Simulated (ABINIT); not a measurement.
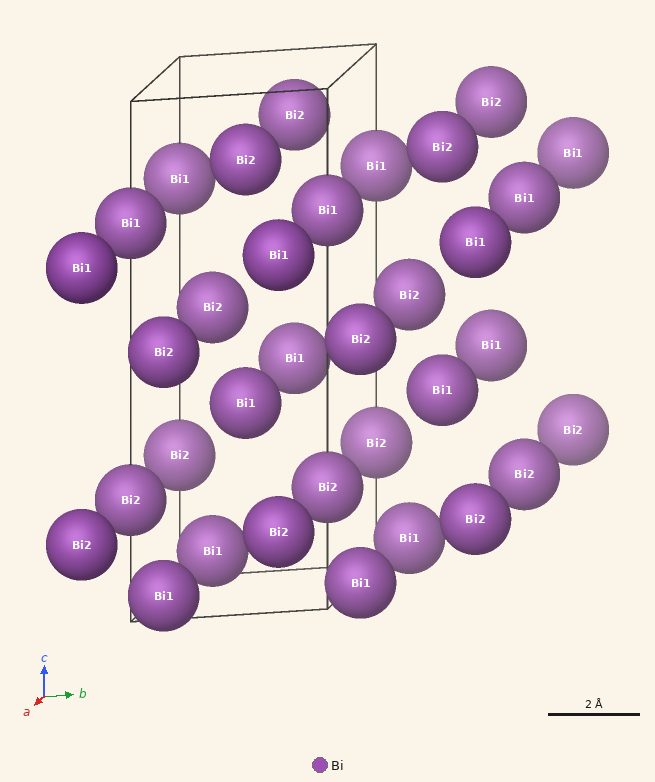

The structure (spheres-only view of the cell 3 times as large as that of the calculation, set on its symmetry axes, repeated 2 × 2 × 1, seen slightly off an axis; atoms are numbered from 1 in the order of the input).

## Run report: Bi, band-structure run (part 1 of 2)

Bi (2 atoms in the cell), computed with Kohn-Sham DFT of a periodic cell, PBE, JTH PAW PBE v2.0, no spin polarisation (ABINIT 10.8.3).

The structure derives from an entry of the Crystallography Open Database.

**Output**
```
.Version 10.8.3 of ABINIT
 DATASET    1 : space group R-3 m (#166); Bravais hR (rhombohedral)
================================================================================
 Values of the parameters that define the memory need for DATASET  1.
     intxc =       0    ionmov =       0      iscf =      17    lmnmax =      18
     lnmax =       6     mgfft =      40  mpssoang =       3    mqgrid =    3001
     natom =       2  nloc_mem =       2    nspden =       1   nspinor =       1
    nsppol =       1      nsym =      12    n1xccc =       1    ntypat =       1
    occopt =       3   xclevel =       2
       mpw =        2353          nfft =       64000          nkpt =          44
 PAW method is used; the additional fine FFT grid is defined by:
   mgfftf=        54    nfftf =    157464
================================================================================
================================================================================

 DATASET    2 : space group R-3 m (#166); Bravais hR (rhombohedral)
================================================================================
 Values of the parameters that define the memory need for DATASET  2.
     intxc =       0    ionmov =       0      iscf =      -2    lmnmax =      18
     lnmax =       6     mgfft =      40  mpssoang =       3    mqgrid =    3001
     natom =       2  nloc_mem =       2    nspden =       1   nspinor =       1
    nsppol =       1      nsym =      12    n1xccc =       1    ntypat =       1
    occopt =       3   xclevel =       2
       mpw =        2352          nfft =       64000          nkpt =          12
 PAW method is used; the additional fine FFT grid is defined by:
   mgfftf=        54    nfftf =    157464
================================================================================
================================================================================

--------------------------------------------------------------------------------
------------- Echo of variables that govern the present computation ------------
--------------------------------------------------------------------------------
 -outvars: echo values of preprocessed input variables --------
            acell      8.9364771534E+00  8.9364771534E+00  8.9364771534E+00 Bohr
              amu      2.08980370E+02
             ecut      2.20000000E+01 Hartree
           enunit           1
           getden1          0
           getden2          1
             iscf1         17
             iscf2         -2
              ixc          11
           jdtset        1    2
           kptopt1          1
           kptopt2         -2
         kptrlatt        7    0    0      0    7    0      0    0    7
          kptrlen1     5.99893559E+01
          kptrlen2     3.00000000E+01
            natom           2
            nband1         19
            nband2         25
           nbdbuf1          0
           nbdbuf2          4
           ndtset           2
           ndivsm1          0
           ndivsm2          5
            ngfft          40      40      40
          ngfftdg          54      54      54
             nkpt1         44
             nkpt2         12
            nstep         100
             nsym          12
           ntypat           1
           occopt           3
        pawecutdg      4.40000000E+01 Hartree
         pawxcdev           0
        prtebands           0
           prteig1          0
           prteig2          1
           prtpot1          1
           prtpot2          0
         prtvclmb1          1
         prtvclmb2          0
           prtvha1          1
           prtvha2          0
            prtwf           0
            rprim      4.7949028650E-01  2.7683384600E-01  8.3273770590E-01
                      -4.7949028650E-01  2.7683384600E-01  8.3273770590E-01
                       0.0000000000E+00 -5.5366769200E-01  8.3273770590E-01
           shiftk1     0.00000000E+00  0.00000000E+00  0.00000000E+00
           shiftk2     5.00000000E-01  5.00000000E-01  5.00000000E-01
          spgroup         166
           tolvrs1     1.00000000E-09
           tolvrs2     0.00000000E+00
           tolwfr1     0.00000000E+00
           tolwfr2     1.00000000E-11
           tsmear      1.83746611E-03 Hartree
            typat      1  1
           useylm           1
           xangst     -3.1697400823E-17  2.2722713936E-18  9.0495239996E+00
                      -8.5803543828E-17  1.1522867326E-16  2.7644759999E+00
            xcart     -5.9899406458E-17  4.2939706176E-18  1.7101121929E+01
                      -1.6214519847E-16  2.1775063431E-16  5.2241025214E+00
             xred      7.6600000000E-01  7.6600000000E-01  7.6600000000E-01
                       2.3400000000E-01  2.3400000000E-01  2.3400000000E-01
            znucl       83.00000

================================================================================

 chkinp: Checking input parameters for consistency, jdtset=   1.

 chkinp: Checking input parameters for consistency, jdtset=   2.

================================================================================
== DATASET  1 ==================================================================

--- !DatasetInfo
iteration_state: {dtset: 1, }
dimensions: {natom: 2, nkpt: 44, mband: 19, nsppol: 1, nspinor: 1, nspden: 1, mpw: 2353, }
cutoff_energies: {ecut:  22.0, pawecutdg:  44.0, }
electrons: {nelect:   3.00000000E+01, charge:   0.00000000E+00, occopt:   3.00000000E+00, tsmear:   1.83746611E-03, }
meta: {optdriver: 0, ionmov: 0, optcell: 0, iscf: 17, paral_kgb: 0, }
...

 Exchange-correlation functional for the present dataset will be:
  GGA: Perdew-Burke-Ernzerhof functional - ixc=11
  J.P.Perdew, K.Burke, M.Ernzerhof, PRL 77, 3865 (1996)

 Real(R)+Recip(G) space primitive vectors, cartesian coordinates (Bohr,Bohr^-1):
 R(1)=  4.2849540  2.4739193  7.4417415  G(1)=  0.1166874  0.0673695  0.0447924
 R(2)= -4.2849540  2.4739193  7.4417415  G(2)= -0.1166874  0.0673695  0.0447924
 R(3)=  0.0000000 -4.9478387  7.4417415  G(3)=  0.0000000 -0.1347390  0.0447924
 Unit cell volume ucvol=  4.7332291E+02 bohr^3
 Angles (23,13,12)=  5.73042342E+01  5.73042342E+01  5.73042342E+01 degrees

 Coarse grid specifications (used for wave-functions):

 getcut: wavevector=  0.0000  0.0000  0.0000  ngfft=  40  40  40
         ecut(hartree)=     22.000   => boxcut(ratio)=   2.12012

 Fine grid specifications (used for densities):

 getcut: wavevector=  0.0000  0.0000  0.0000  ngfft=  54  54  54
         ecut(hartree)=     44.000   => boxcut(ratio)=   2.02415

--- Pseudopotential description ------------------------------------------------
- pspini: atom type   1  psp file is ./Bi.GGA_PBE-JTH.xml
 Pseudopotential format is: paw10
 basis_size (lnmax)=  6 (lmn_size= 18), orbitals=   0   0   1   1   2   2
 Spheres core radius: rc_sph= 2.41230754
 Shapefunction is BESSEL type: shapef(r,l)=aa(1,l)*jl(q(1,l)*r)+aa(2,l)*jl(q(2,l)*r)
 Radius for shape functions =  2.20555141
 Compensation charge density is not taken into account in XC energy/potential

   1.67785748E+03                                ecore*ucvol(ha*bohr**3)
--------------------------------------------------------------------------------

================================================================================

--- !BeginCycle
iteration_state: {dtset: 1, }
solver: {iscf: 17, nstep: 100, nline: 4, wfoptalg: 10, }
tolerances: {tolvrs: 1.00E-09, }
...

     iter   Etot(hartree)      deltaE(h)  residm     nres2
 ETOT  1  -142.18300531903    -1.422E+02 2.786E+00 3.306E+00
 ETOT  2  -144.30504266538    -2.122E+00 3.047E-01 1.106E+00
 ETOT  3  -144.30970809360    -4.665E-03 6.811E-02 4.255E-01
 ETOT  4  -144.30931330871     3.948E-04 2.019E-02 8.666E-02
 ETOT  5  -144.30902143023     2.919E-04 9.067E-03 7.431E-03
 ETOT  6  -144.30902455900    -3.129E-06 2.328E-02 7.822E-04
 ETOT  7  -144.30903155875    -7.000E-06 4.488E-03 3.267E-05
 ETOT  8  -144.30903204492    -4.862E-07 8.548E-03 3.117E-06
 ETOT  9  -144.30903211104    -6.612E-08 8.313E-04 4.909E-07
 ETOT 10  -144.30903211335    -2.315E-09 4.524E-04 2.834E-08
 ETOT 11  -144.30903211403    -6.847E-10 1.352E-04 6.839E-09
 ETOT 12  -144.30903211405    -1.268E-11 6.725E-05 4.816E-10

 At SCF step   12       nres2   =  4.82E-10 < tolvrs=  1.00E-09 =>converged.

 Cartesian components of stress tensor (hartree/bohr^3)
  sigma(1 1)= -7.35471841E-05  sigma(3 2)=  0.00000000E+00
  sigma(2 2)= -7.35471849E-05  sigma(3 1)=  0.00000000E+00
  sigma(3 3)= -6.64858280E-05  sigma(2 1)=  0.00000000E+00

--- !ResultsGS
iteration_state: {dtset: 1, }
comment   : Summary of ground state results
lattice_vectors:
- [  4.2849540,   2.4739193,   7.4417415, ]
- [ -4.2849540,   2.4739193,   7.4417415, ]
- [  0.0000000,  -4.9478387,   7.4417415, ]
lattice_lengths: [   8.93648,    8.93648,    8.93648, ]
lattice_angles: [ 57.304,  57.304,  57.304, ] # degrees, (23, 13, 12)
lattice_volume:   4.7332291E+02
convergence: {deltae: -1.268E-11, res2:  4.816E-10, residm:  6.725E-05, diffor: null, }
etotal    :  -1.44309032E+02
entropy   :   0.00000000E+00
fermie    :   2.30038499E-01
cartesian_stress_tensor: # hartree/bohr^3
- [ -7.35471841E-05,   0.00000000E+00,   0.00000000E+00, ]
- [  0.00000000E+00,  -7.35471849E-05,   0.00000000E+00, ]
- [  0.00000000E+00,   0.00000000E+00,  -6.64858280E-05, ]
pressure_GPa:   2.0946E+00
xred      :
- [  7.6600E-01,   7.6600E-01,   7.6600E-01, Bi]
- [  2.3400E-01,   2.3400E-01,   2.3400E-01, Bi]
cartesian_forces: # hartree/bohr
- [  4.40665506E-19,   2.01923038E-19,  -4.01847920E-03, ]
- [ -4.40665506E-19,  -2.01923038E-19,   4.01847920E-03, ]
force_length_stats: {min:   4.01847920E-03, max:   4.01847920E-03, mean:   4.01847920E-03, }
...

 Integrated electronic density in atomic spheres:
 ------------------------------------------------
 Atom  Sphere_radius  Integrated_density
    1        2.41231         12.17387935
    2        2.41231         12.17387935

================================================================================

 ----iterations are completed or convergence reached----

 Mean square residual over all n,k,spin=   14.042E-08; max=  67.253E-06
 reduced coordinates (array xred) for    2 atoms
       0.766000000000      0.766000000000      0.766000000000
       0.234000000000      0.234000000000      0.234000000000
 rms dE/dt=  2.9904E-02; max dE/dt=  2.9904E-02; dE/dt below (all hartree)
    1       0.029904483346      0.029904483346      0.029904483346
    2      -0.029904483346     -0.029904483346     -0.029904483346

 cartesian coordinates (angstrom) at end:
    1     -0.00000000000000     0.00000000000000     9.04952399961535
    2     -0.00000000000000     0.00000000000000     2.76447599988250

 cartesian forces (hartree/bohr) at end:
    1      0.00000000000000     0.00000000000000    -0.00401847919772
    2     -0.00000000000000    -0.00000000000000     0.00401847919772
 frms,max,avg= 2.3200700E-03 4.0184792E-03   0.000E+00  0.000E+00  0.000E+00 h/b

 cartesian forces (eV/Angstrom) at end:
    1      0.00000000000000     0.00000000000000    -0.20663850859751
    2     -0.00000000000000    -0.00000000000000     0.20663850859751
 frms,max,avg= 1.1930280E-01 2.0663851E-01   0.000E+00  0.000E+00  0.000E+00 e/A
 length scales=  8.936477153350  8.936477153350  8.936477153350 bohr
              =  4.728980052100  4.728980052100  4.728980052100 angstroms
 Fermi (or HOMO) energy (eV) =   6.25967   Average Vxc (eV)=  -8.87265
 Eigenvalues (   eV  ) for nkpt=  44  k points:
 kpt#   1, nband= 19, wtk=  0.00292, kpt=  0.0000  0.0000  0.0000 (reduced coord)
 -16.58414  -16.58414  -16.43549  -16.43549  -16.41922  -16.24915  -16.23655  -16.23655
 -16.10782  -16.10782   -6.76884   -1.09795    4.87489    5.12921    5.12921    8.85419
   9.32656    9.32656   12.02654
 prteigrs : prtvol=0 or 1, do not print more k-points.

--- !EnergyTerms
iteration_state     : {dtset: 1, }
comment             : Components of total free energy in Hartree
kinetic             :  9.38067014544776E+00
hartree             :  3.99241616736881E+01
xc                  : -5.08974268501779E+00
Ewald energy        : -1.02660380802320E+02
psp_core            :  3.54484736612748E+00
local_psp           : -1.29194479733516E+02
PAW spherical_terms :  3.97859486445853E+01
internal            : -1.44308975391006E+02
'-kT*entropy'       : -4.92282177957658E-05
total_energy        : -1.44309024619223E+02
total_energy_eV     : -3.92684860769447E+03
...

--- !EnergyTermsDC
iteration_state     : {dtset: 1, }
comment             : '"Double-counting" decomposition of free energy'
band_energy         : -1.17236418873934E+01
Ewald energy        : -1.02660380802320E+02
psp_core            :  3.54484736612748E+00
xc_dc               : -3.92875221073891E+01
PAW spherical_terms :  5.81771454514574E+00
internal            : -1.44308982885829E+02
'-kT*entropy'       : -4.92282177957658E-05
total_energy_dc     : -1.44309032114047E+02
total_energy_dc_eV  : -3.92684881163901E+03
...

--- !EnergyTermsWithPAWCore
iteration_state     : {dtset: 1, }
comment             : 'Components of total free energy, including PAW core contributions'
Total energy        : -4.30618248752116E+04
Total energy DC     : -4.30618248827065E+04
Total energy (eV)   : -1.17177194913618E+06
Total energy DC (eV): -1.17177194934012E+06
...

 Cartesian components of stress tensor (hartree/bohr^3)
  sigma(1 1)= -7.35471841E-05  sigma(3 2)=  0.00000000E+00
  sigma(2 2)= -7.35471849E-05  sigma(3 1)=  0.00000000E+00
  sigma(3 3)= -6.64858280E-05  sigma(2 1)=  0.00000000E+00

-Cartesian components of stress tensor (GPa)         [Pressure=  2.0946E+00 GPa]
- sigma(1 1)= -2.16383286E+00  sigma(3 2)=  0.00000000E+00
- sigma(2 2)= -2.16383289E+00  sigma(3 1)=  0.00000000E+00
- sigma(3 3)= -1.95608059E+00  sigma(2 1)=  0.00000000E+00

================================================================================
== DATASET  2 ==================================================================

--- !DatasetInfo
iteration_state: {dtset: 2, }
dimensions: {natom: 2, nkpt: 12, mband: 25, nsppol: 1, nspinor: 1, nspden: 1, mpw: 2352, }
cutoff_energies: {ecut:  22.0, pawecutdg:  44.0, }
electrons: {nelect:   3.00000000E+01, charge:   0.00000000E+00, occopt:   3.00000000E+00, tsmear:   1.83746611E-03, }
meta: {optdriver: 0, ionmov: 0, optcell: 0, iscf: -2, paral_kgb: 0, }
...

 mkfilename : getden/=0, take file _DEN from output of DATASET   1.

 Exchange-correlation functional for the present dataset will be:
  GGA: Perdew-Burke-Ernzerhof functional - ixc=11
  J.P.Perdew, K.Burke, M.Ernzerhof, PRL 77, 3865 (1996)

 Real(R)+Recip(G) space primitive vectors, cartesian coordinates (Bohr,Bohr^-1):
 R(1)=  4.2849540  2.4739193  7.4417415  G(1)=  0.1166874  0.0673695  0.0447924
 R(2)= -4.2849540  2.4739193  7.4417415  G(2)= -0.1166874  0.0673695  0.0447924
 R(3)=  0.0000000 -4.9478387  7.4417415  G(3)=  0.0000000 -0.1347390  0.0447924
 Unit cell volume ucvol=  4.7332291E+02 bohr^3
 Angles (23,13,12)=  5.73042342E+01  5.73042342E+01  5.73042342E+01 degrees

 Coarse grid specifications (used for wave-functions):

 getcut: wavevector=  0.0000  0.0000  0.0000  ngfft=  40  40  40
         ecut(hartree)=     22.000   => boxcut(ratio)=   2.12012

 Fine grid specifications (used for densities):

 getcut: wavevector=  0.0000  0.0000  0.0000  ngfft=  54  54  54
         ecut(hartree)=     44.000   => boxcut(ratio)=   2.02415
```

The PBE band structure behind this (2 atoms in its input) needed 67 s of wall time on one thread of Intel Xeon 6975P-C (Granite Rapids). Launch command: `abinit run.abi > log 2>&1`. The host was shared with other jobs.
